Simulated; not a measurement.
The cell of Na₂Te in space group Fm-3m. Origin of the cell: the end point of a relaxation with DFT PBE, scalar-relativistic, plane waves, PAW.

Space group Fm-3m (No. 225). a = 7.332 Å, b = 7.332 Å, c = 7.332 Å, α = 90.00°, β = 90.00°, γ = 90.00°
```
atom  site  symmetry       x       y       z
  Na    8c      -43m  0.2500  0.7500  0.7500
  Te    4a      m-3m  0.0000  0.0000  0.0000
```

At each point the valence sum V of an Ag+ ion is computed from the anions within 5 Å (s = exp((R0 − d)/b), R0 fitted to published crystal structures with b = 0.37 Å; R0: Ag+–Te 2.313 Å). Points too close to the other cations are excluded (2.3 Å from Na). Ag+ is a guest here, not part of the formula. This is an empirical screen for pathways, not an energy calculation.

> Along which directions could Ag+ move by this screen?

No path opens below 0.7 v.u. These are grid estimates, good to about 0.1 v.u.

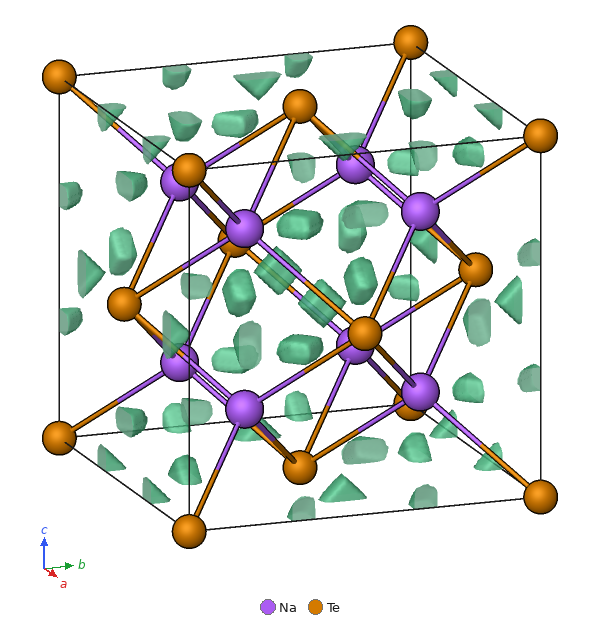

Bond-valence mismatch map for Ag+ in Na₂Te (Fm-3m): the green surface encloses the points where |V − 1| < 0.5 v.u. (1×1×1 cells, view slightly off an axis). Pale faces close the region where the drawn box cuts it.

A run of the PBE cell relaxation behind this (3 atoms in its input) took 7.4 s of wall time on one thread of Arm Neoverse V2. Launch command: `dft run input.yaml --threads 1 --pin off --max-ram 2560MiB --backend cpu --events-out ev --progress --plain --runs-dir out`. The host was shared with other jobs. The program was a development build.
